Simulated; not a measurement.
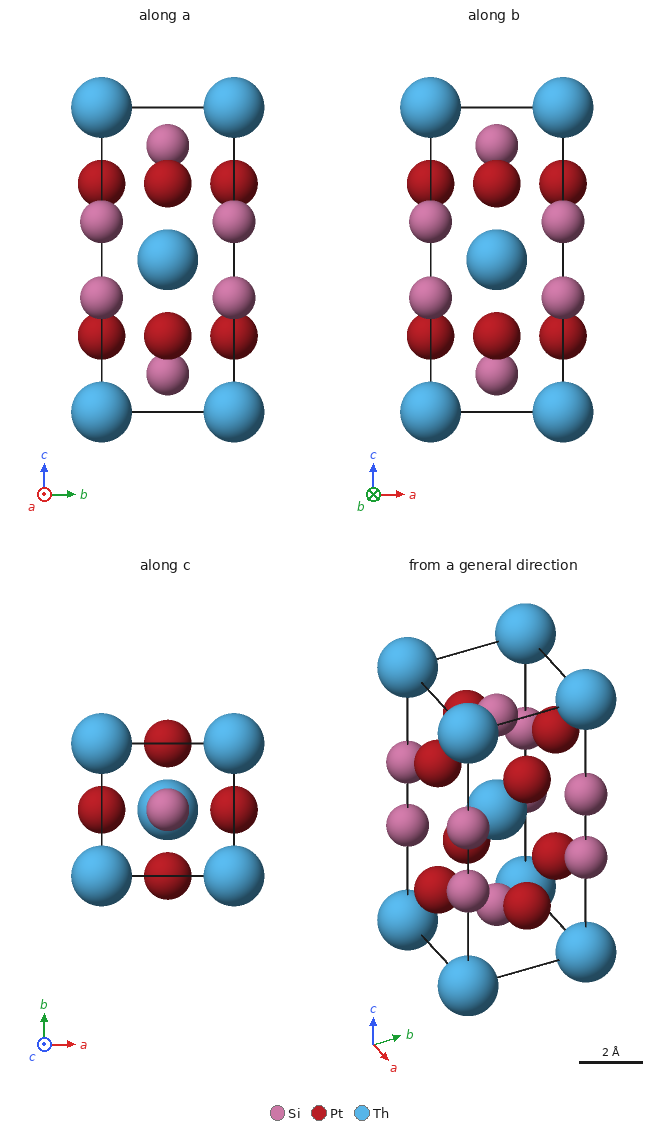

View along the a axis, along the b axis, along the c axis and from a general direction, drawn as a spheres-only model. The wireframe shows the conventional unit cell.

Size of the cell: a = 4.22 Å, b = 4.22 Å, c = 9.70 Å, α = 90.00°, β = 90.00°, γ = 90.00°.

The composition is ThSi2Pt2.

### What lattice type does the structure have?

Body-centred tetragonal.

### Name the space group.

I4/mmm (No. 139), with Si on 4e, Pt on 4d and Th on 2a.

### What structure family is shown?

ThCr₂Si₂ type.

About the cell: it is a structure as deposited in the Crystallography Open Database, scaled to 97.5 % of the listed volume, and it is unrelaxed. A calculation with the program used it as input.

At this level of theory the cell isn't at rest (compressed, at 11 GPa and force components up to 1.1 eV/Å), so its distances can differ from those at equilibrium, the more so the softer the solid.

The run behind this (5 atoms in its input) took 77 s of wall time on one thread (processor not recorded). The program was a development build.
